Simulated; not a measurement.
Run report: ZnPt$_{17}$Te$_{24}$, single-point calculation (part 1 of 2)

- system: ZnPt$_{17}$Te$_{24}$ (defect cell, 42 atoms in the cell)
- method: DFT PBE, scalar-relativistic, plane waves, PAW, spin-polarised

The structure derives from an entry of the Crystallography Open Database.

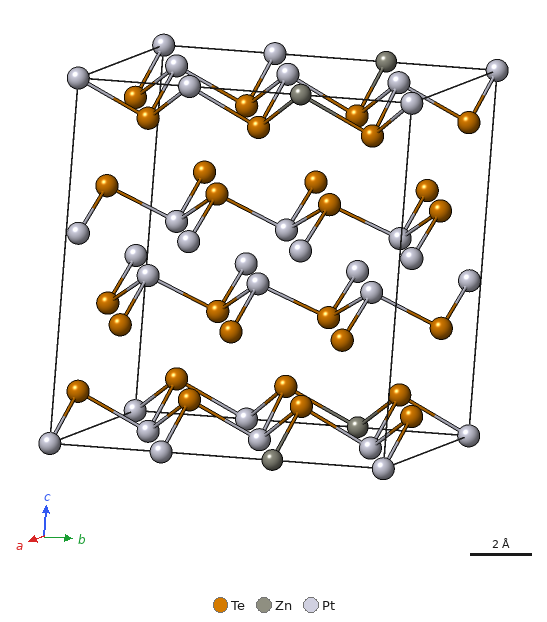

The structure (ball-and-stick view of the cell of the calculation, seen slightly off an axis). An atom can appear more than once, as a periodic image.

Key numbers

| quantity | value |
| --- | --- |
| outcome | converged |
| electrons treated | 702 |
| free energy | −383742.3816 eV |
| Fermi energy | 14.116 eV |
| gap on the k-point mesh | 0.10 eV |
| net moment of the cell | 0.00 μB |
| integrated absolute moment | 0.00 μB |
| largest force (length of the vector) | 0.036 eV/Å |
| hardware | 8 threads of Arm Neoverse V1, 24 GiB of memory available, shared host |
| wall time | 4.7 min (CPU time 36 min) |
| peak memory | 8.1 GiB |

Notes

The mesh needn't hold the band edges, so the true gap of this method can differ. Spin–orbit coupling is left out, which matters for Pt. The k-point mesh may be coarse for a cell of this size, so the results may not be converged.

The input
```yaml
crystal:
  lattice:
    - [0.0, -6.907419, 1.0e-06]
    - [-11.964, 0.0, 0.0]
    - [0.0, 2.302473, -11.796667]
  atoms:
    - { symbol: Te, position: [0.5469694733, 0.6666884833, 0.6586919537] }
    - { symbol: Te, position: [0.0572906838, 0.8334985423, 0.6646903394] }
    - { symbol: Te, position: [0.5602169605, 0.3317093476, 0.6658262899] }
    - { symbol: Te, position: [0.0574587959, 0.4999784441, 0.6647215055] }
    - { symbol: Te, position: [0.5600118217, 0.0018469167, 0.6657172154] }
    - { symbol: Te, position: [0.0628184151, 0.166721812, 0.6694859816] }
    - { symbol: Te, position: [0.4525519627, 0.6666914886, 0.3410075403] }
    - { symbol: Te, position: [0.9421841359, 0.8335419741, 0.3348151234] }
    - { symbol: Te, position: [0.4393718448, 0.3315545515, 0.3336655313] }
    - { symbol: Te, position: [0.9420275467, 0.499818864, 0.3347026515] }
    - { symbol: Te, position: [0.4395849532, 0.0018689843, 0.3336879952] }
    - { symbol: Te, position: [0.9363827777, 0.1666278138, 0.330317304] }
    - { symbol: Te, position: [0.698344939, 0.6668093214, 0.1201717505] }
    - { symbol: Te, position: [0.2139255921, 0.8376341174, 0.1196863361] }
    - { symbol: Te, position: [0.7066240665, 0.3337000257, 0.1159887028] }
    - { symbol: Te, position: [0.2135183133, 0.4960158335, 0.1194832481] }
    - { symbol: Te, position: [0.7067747961, -0.0001635274, 0.1161230764] }
    - { symbol: Te, position: [0.2054650784, 0.1668069162, 0.1166288317] }
    - { symbol: Te, position: [0.3001582419, 0.6667872837, 0.8790798856] }
    - { symbol: Te, position: [0.785237117, 0.8375315348, 0.8797403791] }
    - { symbol: Te, position: [0.2923265104, 0.3335827517, 0.8833021255] }
    - { symbol: Te, position: [0.7851304186, 0.4959399615, 0.879702169] }
    - { symbol: Te, position: [0.2922486367, -0.0001050242, 0.8833109418] }
    - { symbol: Te, position: [0.7937484738, 0.1666881916, 0.8828883858] }
    - { symbol: Zn, position: [-5.54995e-05, 0.6671302269, 0.0007153339] }
    - { symbol: Pt, position: [0.4993976425, 0.833248258, -0.0003611741] }
    - { symbol: Pt, position: [-0.0006115095, 0.3336817096, -0.000359405] }
    - { symbol: Pt, position: [0.4992800088, 0.5004064311, -0.000386899] }
    - { symbol: Pt, position: [-0.0005351274, -9.16688e-05, -0.0002766951] }
    - { symbol: Pt, position: [0.4994353586, 0.1667701176, -0.0003305501] }
    - { symbol: Pt, position: [0.8538825483, 0.6666693786, 0.559664381] }
    - { symbol: Pt, position: [0.35356986, 0.8370157165, 0.5601650732] }
    - { symbol: Pt, position: [0.8578065692, 0.3319840272, 0.5623074081] }
    - { symbol: Pt, position: [0.3536026282, 0.4963154533, 0.560128259] }
    - { symbol: Pt, position: [0.8577698818, 0.0014374119, 0.5622905063] }
    - { symbol: Pt, position: [0.3534306974, 0.1667550423, 0.5608671502] }
    - { symbol: Pt, position: [0.1455218422, 0.6665980249, 0.4396885986] }
    - { symbol: Pt, position: [0.6460700047, 0.8370911621, 0.4392417933] }
    - { symbol: Pt, position: [0.1418527712, 0.331892389, 0.4371173457] }
    - { symbol: Pt, position: [0.6460833675, 0.4962229691, 0.4391930728] }
    - { symbol: Pt, position: [0.1420501705, 0.0014243944, 0.4371406661] }
    - { symbol: Pt, position: [0.6456939998, 0.1667134211, 0.4388735324] }
magnetization:
  spin_polarized: true
basis:
  ecutwfc: 420
  fft_grid_basis: typed
kpoints:
  mp_grid: { grid: [2, 1, 1] }
hamiltonian:
  xc: pbe
  pseudopotentials: { kind: paw }
scf:
  occupations: { method: gaussian, width: 0.05 }
  n_extra_bands: 16
output:
  forces: true
  stress: false
  eigenvalues: true
  bader: false
  write_density: false
  volumetric_format: npy
  populations: true
  band_densities:
    - { e_range: [-0.25, 0.25] }
    - { e_range: [-1.2, 0.0] }
    - { e_range: [0.0, 1.2] }
  dos:
    e_range: [-30, 8]
    de: 0.02
    method: { smearing: { sigma: 0.03, scheme: gaussian } }
    projected: { site_lists: { Pt: [Pt], Te: [Te], Zn: [Zn] } }
checkpoint:
  read: start.run
  write: ck
  compress: false
  write_wavefunctions: false
  write_every: 100000
```

Command:
```bash
dft run input.yaml --threads 8 --pin off --max-ram 16384MiB --backend cpu --events-out ev --progress --plain --runs-dir out
```

Log
```
Warning: checkpoint.read: spin seed differs: saved 65415434a1ad…, current f8a77c75ca4b…; the loaded state replaces the seed-built initial guess (but the starting_ns of a DFT+U solve that opens without the state's occupation matrices), so the run may converge into the producing seed's basin, or, where the symmetry group that follows from this deck's starting moments and starting_ns does not hold the saved magnetisation, lose that magnetisation at its first build. Where atoms have moved since the state was saved, this difference can also decide whether moments are moved with them. A self-consistent run of this deck without the state starts from its starting moments and, under a DFT+U term, its starting_ns
scf.n_extra_bands = 16 over 351 filled bands (N_el = 702.0): the run solves 367 bands
Engine: dft, aarch64-unknown-linux-gnu
Pseudopotentials: kind: paw
Pseudopotential: Te, paw, valence charge 16, recommended cutoff 420 eV (normal), Te.paw
Pseudopotential: Zn, paw, valence charge 12, recommended cutoff 420 eV (normal), Zn.paw
Pseudopotential: Pt, paw, valence charge 18, recommended cutoff 420 eV (normal), Pt.paw
Functional definition: PBE
  parameter kappa = 0.804
  parameter beta = 0.06672455060314922
  exchange = pbe_x(kappa = kappa, mu = beta*pi^2/3)
  correlation = pbe_c(beta = beta)
Crystal: 42 atoms, lattice volume = 974.881 Å³
Basis set: ecut = 420 eV, 19017 PW (Γ), exchange–correlation on 96×160×162 points (8 copies of the dense FFT grid, shifted against one another)
Bands: 367, of which v1, the nominal top of the filled ones, is band 351 counted from 1 (350 counted from 0)
Symmetry: 1 space group operations
Space group: P1 (ITA 1), of the structure as read, at distance tolerance 9.9e-5 Å
k-points: 2
Non-local potential: Te, projectors of the file, l = 0: 2, l = 1: 2, l = 2: 2, l = 3: 2
Non-local potential: Zn, projectors of the file, l = 0: 2, l = 1: 2, l = 2: 3, l = 3: 1
Non-local potential: Pt, projectors of the file, l = 0: 3, l = 1: 2, l = 2: 2, l = 3: 1
PAW form: soft (Blöchl's): semilocal exchange-correlation on the pseudo side does not see the compensation charge
PAW one-centre angular grid: Te, 590 points (default); XC on 64 Gauss nodes
PAW one-centre angular grid: Zn, 590 points (default); XC on 64 Gauss nodes
PAW one-centre angular grid: Pt, 590 points (default); XC on 64 Gauss nodes
Initial density: read from a saved state, or passed on in memory by an earlier SCF of this step, an earlier step, the calling program or the single point that the run made first
Stability of the state it starts from, as read at its close in the collinear treatment: not read negative (Ritz values of 1 − χ₀K, real part plus size of imaginary part, from 0.98 to 1.0, by its mixing steps under no symmetry); its run was given moments
Initial wavefunctions: pseudopotential atomic-orbital guess
Functional: x = pbe(κ = 0.804, μ = 0.2195149727645171), c = pbe(β = 0.06672455060314922)
iter 1 solved again at ethr=4.73e-8 eV; its pass at ethr=3.10e-3 eV (dr2=3.32e-4 eV) is discarded
SCF iter   1: F=—  HF=-383742.380585 eV  |F-HF|=—  |Δ(HF+E_count)|=         —  Δρ=4.72e-7 (↑4.72e-7 ↓4.69e-7)  dr2=2.19e-8  dr2_m=8.67e-13  M=-0.000 μB ∫|m|=0.000 μB  β_m=0.30  ethr=4.73e-8  ⟨swp⟩=4.0  Hψ=10874  notcnv=0
eigensolver tolerance schedule: the retry pair's looser diagonalisation over-reported the residual by 15192.91 of it (diagonalisation noise at 0.30 of the residual, at the tolerance the schedule requests for it); recorded, not acted on — ethr = c·dr2/N_el stays at c = 1.0e-1
preconditioner: auto → Resta (q_TF=auto, 2.583 Å⁻¹)  ε∞=14.6  [insulator: Δε(μ)=0.101 eV  Ē_g=5.813 eV  σ=0.050 eV  W_gap=0.85  n_scr=276 (ndim 8)  ℏωp=21.5 eV  f_vac=0.013  D(μ)=8.20/eV (n_scr^D=34)  ε∞_Penn≈14.6]
spin=Collinear: Resta preconditioning applied to the charge; magnetization (m = ρ↑ − ρ↓) channel mixes plain (no charge-response kernel on spin).
SCF iter   2: F=—  HF=-383742.381568 eV  |F-HF|=—  |Δ(HF+E_count)|=   9.83e-4  Δρ=3.27e-7 (↑3.27e-7 ↓3.25e-7)  dr2=7.69e-9  dr2_m=3.61e-13  M=-0.000 μB ∫|m|=0.000 μB  β_m=0.46  ethr=3.11e-12  ⟨swp⟩=7.0  Hψ=7000  notcnv=0
SCF iter   3: F=-383742.381568 eV  HF=-383742.381568 eV  |F-HF|=7.57e-10  |Δ(HF+E_count)|=   1.63e-9  Δρ=1.91e-7 (↑1.91e-7 ↓1.90e-7)  dr2=2.62e-9  dr2_m=1.16e-13  M=-0.000 μB ∫|m|=0.000 μB  ethr=1.10e-12  ⟨swp⟩=1.0  Hψ=3452  notcnv=0
SCF 1 converged in 3 iterations: F = -383742.381568 eV  dr2 = 2.62e-9
  greatest PAW one-centre occupation: 1.000 electrons in one spin orbital (limit 2), on the Pt atom at site 25 (counted from 0), in its partial waves of l = 0
NSCF: frozen V_eff on 2 k-points
SCF converged after 3 iterations
Magnetization: -0.0000 μB (351.0000 up, 351.0000 down)
Absolute magnetization: 0.0000 μB (∫|ρ↑−ρ↓|, with the PAW one-centre terms)
Spin contamination: 0.0000 ħ² per cell (⟨S²⟩ above its minimum at these occupations)
Per-site moments (μB) at R_I (Å): [(8.32780536471878e-9, 1.0703946357522973), (1.2690836054129073e-8, 1.0719783664528613), (1.2116454994732153e-9, 1.071974815012656), (1.3437198513160727e-8, 1.0718647319094825), (1.7679279707449936e-9, 1.0721116523885785), (8.00163618486272e-11, 1.0707547110326376), (8.968119115947876e-9, 1.0703017582222039), (1.3302597914443514e-8, 1.071256996803506), (1.134560788931835e-9, 1.071588275161421), (1.31736340431409e-8, 1.071035120110661), (1.7431213429144268e-9, 1.0716314140178946), (-3.021520512703797e-11, 1.0707423057964058), (-8.454965516518267e-8, 1.1060589681991255), (-5.98246242465175e-8, 1.0962751641608268), (1.6432360567540927e-8, 1.1013463905557175), (-6.131621438548747e-8, 1.0963719207527376), (1.650673553080974e-8, 1.101336105318271), (5.067407074395147e-8, 1.1063207106168902), (-8.617816248445975e-8, 1.1060501996329226), (-6.093712648944048e-8, 1.096645199046836), (1.6101117943066334e-8, 1.1017388389808382), (-6.178513346927899e-8, 1.0967317341257414), (1.6742743586308206e-8, 1.1016067575235764), (5.0084008126709726e-8, 1.106567422444249), (1.703838051130158e-8, 1.1332492217143877), (2.699203811994457e-8, 1.0962751641608268), (1.3675171656758156e-8, 1.1013463905557175), (2.7426723625235056e-8, 1.0963719207527376), (1.4225592448622153e-8, 1.101336105318271), (-3.680383572526602e-9, 1.1063207106168902), (7.025778625922218e-9, 1.0810884996457415), (-1.2056341034035645e-8, 1.0703946357522973), (-5.401396835912463e-9, 1.071974815012656), (-1.2144074884278207e-8, 1.0705975463325537), (-5.0890358615245615e-9, 1.0721116523885785), (-1.7797550099050584e-9, 1.0707547110326376), (6.836662192456656e-9, 1.0810518071639694), (-1.1818762577220518e-8, 1.0703017582222039), (-5.150308668921747e-9, 1.071588275161421), (-1.1837938592191258e-8, 1.0704989970926542), (-5.487080550141299e-9, 1.0716314140178946), (-1.9598164253627473e-9, 1.0707423057964058)]
Free energy (F): -383742.381568 eV
Harris-Foulkes:  -383742.381568 eV  (|F-HF|=7.57e-10)
Internal energy: -383742.371312 eV  (E = F + TS)
E sigma→0 (E₀):  -383742.376440 eV
Entropy (-TS):   -0.010257 eV (-0.244 meV/atom)
Fermi energy:    14.116017 eV
--- Per-component energies (eV) ---
  E_band       = -9369.212958
  E_kinetic    = 15356.495238
  E_local      = -69460.916247  (includes V_loc(G=0)·N_el)
  E_nonlocal   = -3443.978537
  E_hartree    = 35175.676624
  E_xc         = -7594.374854
  E_vxc        = -7732.513454  (∫ρ·V_xc dr)
  E_paw        = -274452.886794  (= ΣΔE_a)
  E_vpaw       = -14439.655766  (= ΣTr[D̂ρ^β])
  E_aug_tail   = -0.001306  (compensation charges beyond the density's cutoff)
  E_ewald      = -79322.385434
  E_smearing   = -0.010257  (= −TS)
  E_closure    = 0.000000  (closes the sum)
  Σ components = -383742.381568   (vs F -383742.381568, Δ=0.00e0)
--- Forces (eV/Å), atoms counted from 1 ---
  atom   1  Te     0.00197559     0.00459750     0.01469257
  atom   2  Te    -0.00255939    -0.00616889     0.00910746
  atom   3  Te    -0.00211754     0.00322560    -0.00065934
  atom   4  Te     0.00994607    -0.00221714     0.00968865
  atom   5  Te     0.01166030    -0.00096108    -0.00176597
  atom   6  Te     0.00030156     0.00331859    -0.00214962
  atom   7  Te     0.00298143    -0.01137176    -0.00374190
  atom   8  Te    -0.00046456    -0.00529666     0.00038675
  atom   9  Te    -0.00766629    -0.00069623     0.00427755
  atom  10  Te     0.00414039    -0.00870639    -0.00051338
  atom  11  Te     0.00986926     0.00179196     0.00403668
  atom  12  Te    -0.00290081    -0.00836031     0.01580479
  atom  13  Te     0.00152959     0.01794770    -0.00578356
  atom  14  Te    -0.00325420     0.00663127    -0.00433651
  atom  15  Te     0.00365544    -0.00107530    -0.00441246
  atom  16  Te    -0.00314174     0.00193459    -0.00754603
  atom  17  Te    -0.00852585     0.00193209     0.00355457
  atom  18  Te     0.00000802     0.00073566     0.00197383
  atom  19  Te    -0.00366801    -0.00963564    -0.00480189
  atom  20  Te     0.00684162    -0.00426754    -0.00859202
  atom  21  Te    -0.00450015     0.00663755     0.00338775
  atom  22  Te    -0.02242657    -0.00891825    -0.01247878
  atom  23  Te    -0.00344011     0.00258318     0.00308710
  atom  24  Te    -0.00449119     0.01187282     0.00602807
  atom  25  Zn     0.01678671     0.00604122     0.03117696
  atom  26  Pt     0.00405037    -0.00614584     0.00079705
  atom  27  Pt     0.00766317    -0.00736792    -0.00139490
  atom  28  Pt     0.01111346    -0.00857501     0.00034278
  atom  29  Pt     0.00625368    -0.01020417    -0.00329940
  atom  30  Pt     0.00539410    -0.00825542    -0.00705034
  atom  31  Pt    -0.00162689    -0.00074583    -0.00273344
  atom  32  Pt    -0.00909412    -0.00172931    -0.00882385
  atom  33  Pt     0.00600848    -0.00000664    -0.00102673
  atom  34  Pt     0.00837760    -0.00375362    -0.00792790
  atom  35  Pt    -0.00884951    -0.00046197     0.00138684
  atom  36  Pt    -0.00117552    -0.00303854     0.01032972
  atom  37  Pt    -0.00770004     0.00942891    -0.00160131
  atom  38  Pt    -0.01245197     0.01125233     0.00166383
  atom  39  Pt    -0.00426974     0.00667308    -0.00706237
  atom  40  Pt     0.00429845     0.01355834    -0.00037732
  atom  41  Pt    -0.00545194     0.01120802    -0.00966150
  atom  42  Pt    -0.00307890    -0.00341121    -0.01398297
  max |Σ_I F_I| component: 5.41e-7 eV/Å
--- Band table (eV) ---
```
